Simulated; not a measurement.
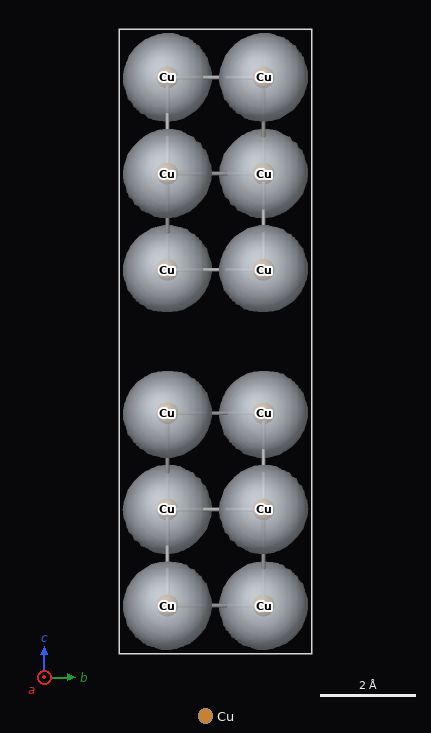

Figure. Cu. Isosurface of the valence charge density (pseudo) at 0.5 e/Å³ (grey), seen along the a axis. Sticks mark near contacts.

Space group Cmme; a cell that goes back to a database of computed crystals (as listed there, or changed since), not necessarily the ambient phase; not relaxed (largest force 0.5 eV/Å); computed pressure about −3 GPa in this cell; computed without spin polarisation.

Theory: DFT r2SCAN, scalar-relativistic, plane waves, PAW.

In a PAW calculation such maps are meaningful between the atoms, not at the nuclei.

> How is the density connected at this value?

At this value the density breaks into separate islands; it holds about 90 % of the electrons treated as valence (semicore included). It bridges none of the near contacts. It is pinched off along the sampled Cu–Cu (2.46 Å) and Cu–Cu (2.75 Å) contacts. On the grid the lowest density along these lines, outside the cores, is 0.3 e/Å³ (Cu–Cu, 2.46 Å) and 0.22 e/Å³ (Cu–Cu, 2.75 Å).

> Does the calculation make it a metal, or give it a gap?

It is metallic or semimetallic at this level of theory: no gap opens.

The r2SCAN single point behind this (6 atoms in its input) took 2.4 min on 2 threads of Intel Xeon Platinum 8259CL (Skylake/Cascade Lake), with a peak memory of 1.6 GiB. The command was `dft run input.yaml --threads 2 --pin off --max-ram 5120MiB --backend cpu --events-out ev --progress --plain --runs-dir out`. The host was shared with other jobs. The program was a development build.
